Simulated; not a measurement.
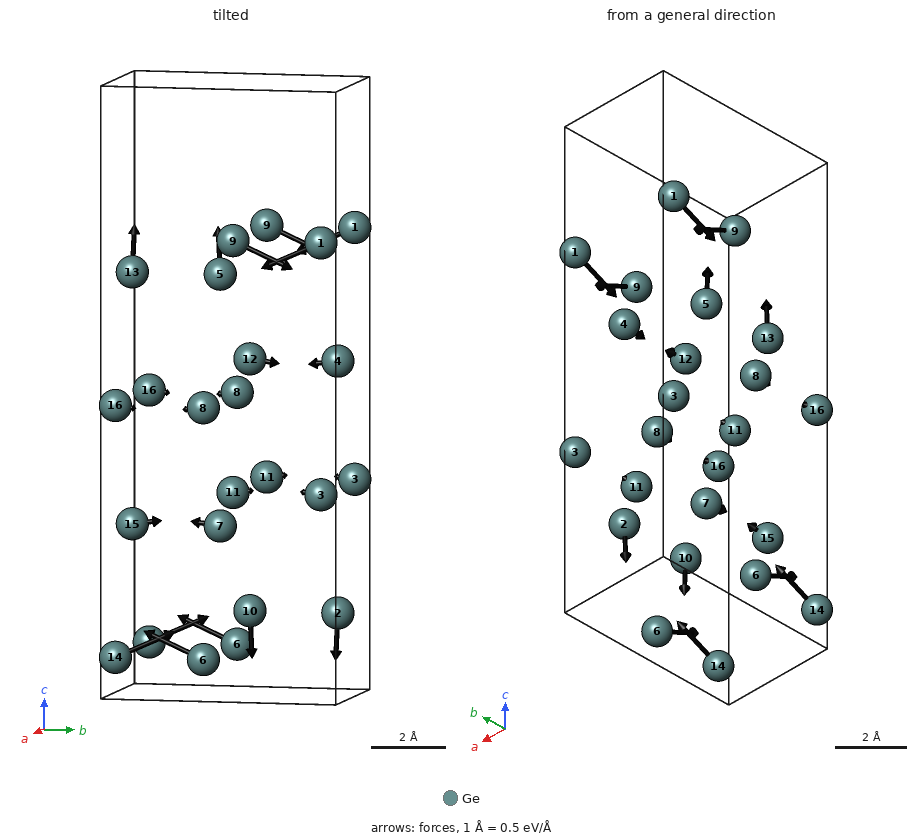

Drawn in the spheres-only manner and seen slightly off an axis and from a general direction. Atoms at the boundary of the simulation cell (the box) are drawn once for each face, edge or corner they touch. The arrows are the computed forces on the atoms.

System: Ge. Computed with DFT r2SCAN, scalar-relativistic, plane waves, PAW. Settings: a basis cut at 500 eV, k-point mesh 8×5×3, Gaussian smearing of 0.03 eV, no spin polarisation.

> Judging by the arrows, is the geometry relaxed?

No. The atoms still feel forces of up to about 0.71 eV/Å, far above a usual threshold of 0.01 to 0.03 eV/Å.

> Which atom is furthest from force balance?

Ge1, Ge6, Ge9 and Ge14, about 0.71 eV/Å.

Origin of the cell: a structure listed in the Materials Project. The crystal was then opened or pressed together across a cut. It went into a calculation with the program.

The r2SCAN single point behind this (16 atoms in its input) took 55 s of wall time on 2 threads of Intel Xeon 6975P-C (Granite Rapids), with a peak memory of 2.7 GiB. The host was shared, so the time is rough. The program was a development build.
